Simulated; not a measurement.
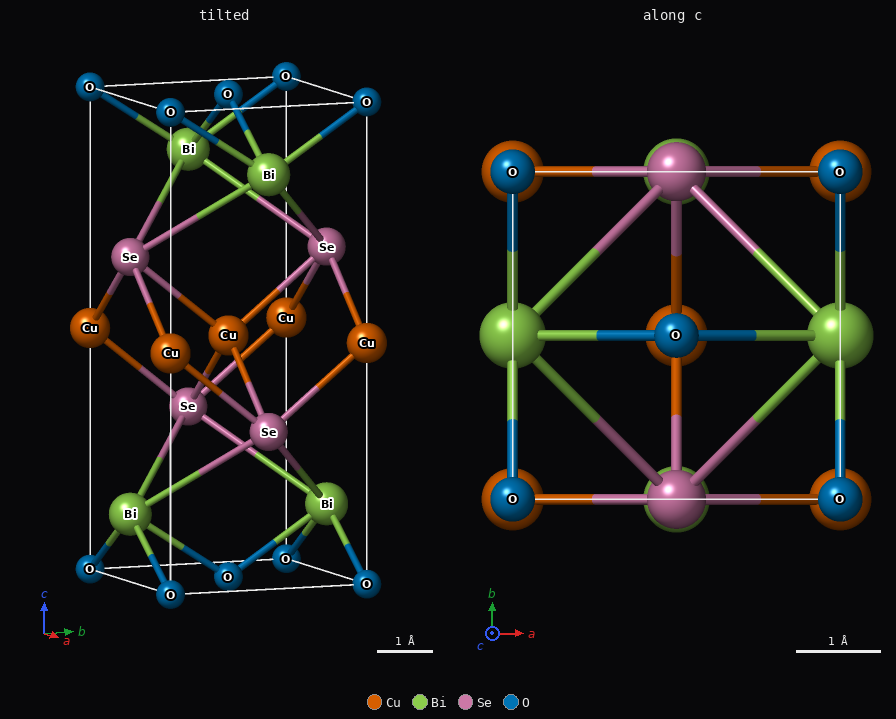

An orthographic ball-and-stick view of the structure, slightly off an axis and along the c axis. The wireframe shows the conventional unit cell.

CuBiSeO, space group P4/nmm (No. 129), a = 3.903 Å, b = 3.903 Å, c = 8.946 Å, α = 90.00°, β = 90.00°, γ = 90.00°. The initial geometry was a structure listed in the Materials Project. Earlier steps of the study may have refined or changed the cell and positions. A calculation with the program used it as input.

This one geometry was computed with an electronic-structure code (DFT, plane waves, PAW) at six levels of theory: r2SCAN, PBE, r2SCANh, LDA, HSE06 and PBE0.

**Which level gives the highest pressure at this volume, and what does that say about its equilibrium volume?**

Highest: PBE (4.3 GPa), which points to the largest equilibrium volume. Lowest, with the smallest volume: LDA (-3.9 GPa). Levels within 0.5 GPa of each other can't be told apart.

**How does the band gap change with the level of theory?**

LDA: a gap of 0.17 eV, indirect; PBE: a gap of 0.32 eV, indirect; r2SCAN: a gap of 0.61 eV, indirect; r2SCANh: a gap of 1.15 eV, indirect; HSE06: a gap of 1.18 eV, indirect; PBE0: a gap of 1.78 eV, indirect.

**Collect the results in a table.**

| level | cutoff (eV) | k-mesh of the run's cell | gap (eV) | pressure (GPa) |
| --- | --- | --- | --- | --- |
| r2SCAN | 500 | 6×6×4 | 0.61 | 1.4 |
| PBE | 420 | 6×6×4 | 0.32 | 4.3 |
| r2SCANh | 500 | 4×4×2 | 1.15 | 0.7 |
| LDA | 420 | 6×6×4 | 0.17 | -3.9 |
| HSE06 | 420 | 4×4×2 | 1.18 | 1.1 |
| PBE0 | 420 | 4×4×2 | 1.78 | 1.1 |

Gaps are taken on the k-mesh, the band path or extra points of each run.

Wall-clock times with 8 atoms in the input: LDA single point, 7.2 s; PBE band structure, 11 s; r2SCAN single point, 14 s; HSE06 single point, 1.8 min; PBE0 single point, 1.8 min; r2SCANh single point, 2.2 min. They ran on 4 threads of Arm Neoverse V1. Launch command: `dft run input.yaml --threads 4 --pin off --max-ram 7372MiB --backend cpu --events-out ev --progress --plain --runs-dir out`. This isn't a like-for-like benchmark. The hosts were shared with other jobs. The program was a development build.
